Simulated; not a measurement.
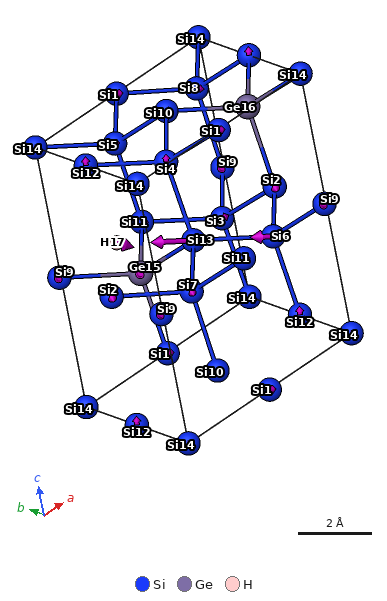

A relaxation of a defect cell of composition Si14Ge2H (cell charge −1). The starting structure is drawn; purple arrows show the displacements, 3 times their true length.

A ball-and-stick model of the cell of the calculation, reduced to other axes (origin shifted), seen slightly off an axis. Lengths and directions refer to the drawn axes.

Case: H interstitial, charge -1, atoms relaxed. The atoms of the start lie slightly off their symmetric places, so part of the fall in energy undoes that.

Method: DFT PBE, scalar-relativistic, plane waves, PAW.

Input file:
```yaml
crystal:
  lattice:
    - [-5.5007067022, 5.5007067022, 0.0]
    - [0.0, 5.5007067022, -5.5007067022]
    - [-5.5007067022, 0.0, -5.5007067022]
  atoms:
    - { symbol: Si, position: [0.6264482465, 0.6264482465, 0.1206552604] }
    - { symbol: Si, position: [0.1264482465, 0.1264482465, 0.6206552604] }
    - { symbol: Si, position: [0.5, 0.0, 0.5] }
    - { symbol: Si, position: [1.0, 0.5, 0.0] }
    - { symbol: Si, position: [0.5, 0.0, 0.0] }
    - { symbol: Si, position: [0.0, 0.5, 0.5] }
    - { symbol: Si, position: [0.0, 0.0, 0.5] }
    - { symbol: Si, position: [0.5, 0.5, 0.0] }
    - { symbol: Si, position: [0.6264482465, 0.6264482465, 0.6264482465] }
    - { symbol: Si, position: [0.1264482465, 0.1264482465, 0.1264482465] }
    - { symbol: Si, position: [0.6264482465, 0.1206552604, 0.6264482465] }
    - { symbol: Si, position: [0.1264482465, 0.6206552604, 0.1264482465] }
    - { symbol: Si, position: [0.1206552604, 0.6264482465, 0.6264482465] }
    - { symbol: Si, position: [0.6206552604, 0.1264482465, 0.1264482465] }
    - { symbol: Ge, position: [0.5, 0.5, 0.5] }
    - { symbol: Ge, position: [0.0, 0.0, 0.0] }
    - { symbol: H, position: [0.2398126057, 0.7387282947, 0.751975705] }
total_charge: -1
basis:
  ecutwfc: 420
  xc_grid: 2
kpoints:
  mp_grid: { grid: [3, 3, 3], shift: [0.0, 0.0, 0.0] }
hamiltonian:
  xc: pbe
scf:
  occupations: { method: gaussian, width: 0.02 }
output:
  forces: true
  stress: false
  eigenvalues: true
  write_density: true
  write_potential: true
  elf: true
  volumetric_format: npy
relax:
  adjacent_minimum: "off"
  f_tol: 0.02
  max_steps: 60
```

Run as
```bash
dft run input.yaml --threads 4 --pin off --max-ram 10240MiB --backend cpu --events-out ev --progress --plain --runs-dir out
```

Question: Describe the change and its energy.

Answer: Si13 moves most: 0.43 Å along [−3 1 1]. By element the largest moves are Si 0.43 Å, H 0.18 Å, Ge 0.09 Å. The cell stays as it was. Some distances before and after: Si13–H17 2.268 → 1.662 Å, Si6–Si13 2.373 → 2.567 Å, Si4–Si13 2.373 → 2.337 Å, Si13–Ge15 2.409 → 2.380 Å. New bonds form, among them: Si13–H17 (2.27 → 1.66 Å). Bond angles that change, for instance: Si9–Ge15–Si13 109.5° → 98.7°, Si6–Si13–Ge15 108.8° → 98.3°, Si12–Si4–Si13 110.1° → 99.9°. The energy falls by 0.177 eV per cell of the calculation in 10 geometry steps. The largest force component goes from 0.42 to 0.0071 eV/Å.

Limits of the set-up: the periodic images lie only 7.8 Å apart, so the values are limited by the cell's size; the cell is charged, on a uniform background, and energies carry no finite-size correction.

The PBE relaxation behind this (17 atoms in its input) took 59 s (wall time) on 4 threads of virtual AMD Turin (Zen 5), with a peak memory of 0.95 GiB. The host was shared, and the program was a development build.
